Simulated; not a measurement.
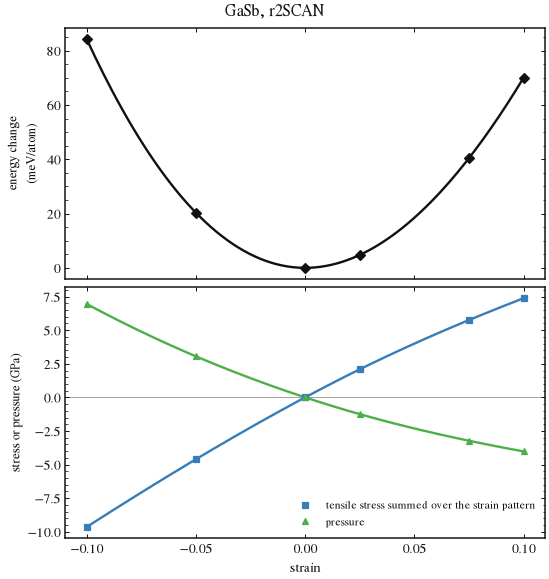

Calculation: homogeneous strain of a crystal along one Voigt pattern with engineering shear, fractional coordinates fixed, by plane-wave density functional theory with PAW datasets, free energies less that of the undisturbed cell, pressure positive in compression; scalar-relativistic. Level: r2SCAN, no spin polarisation.

wave cutoff 500 eV; k mesh 10×10×10; occupations Gaussian; smearing width 0.05 eV; k shift (0, 0, 0) (mesh steps); start relaxed; strain pattern (1, 0, 0, 0, 0, 0) (xx yy zz yz xz xy with engineering shear).

Starting cell:
```xyz
2
Lattice="0.0000 3.0661 3.0661 3.0661 0.0000 3.0661 3.0661 3.0661 0.0000" Properties=species:S:1:pos:R:3 pbc="T T T"
Ga    0.0000    0.0000    0.0000
Sb    4.5992    4.5992    4.5992
```

**Figure.** Energy change, tensile stress summed over the strain pattern and pressure against strain for GaSb, space group F-43m (No. 216).

The energy rises on both sides of the starting structure, which is therefore the lowest of these points. The energy change is 84.24 meV/atom at strain −0.100 and 70.04 meV/atom at 0.100; the lowest computed point is at strain 0.000 (0.00 meV/atom), and no other minimum shows. The tensile stress summed over the strain pattern rises from −9.6 GPa at strain −0.100 to 7.4 GPa at 0.100, and changes sign near 0.000. The pressure falls from 7.0 GPa at strain −0.100 to −4.0 GPa at 0.100, and changes sign near 0.000.

Caveats: gap closes along the scan on a mesh chosen for the insulator.

Time and hardware: 6 of the runs behind this (r2SCAN single point; inputs of 2 atoms) took 7.4 to 14 s of wall time each (median 11 s), on one thread of Intel Xeon 6975P-C (Granite Rapids). Launch command: `dft run input.yaml --threads 1 --pin off --max-ram 2560MiB --backend cpu --events-out ev --progress --plain --runs-dir out`. The hosts were shared with other jobs. The program was a development build.
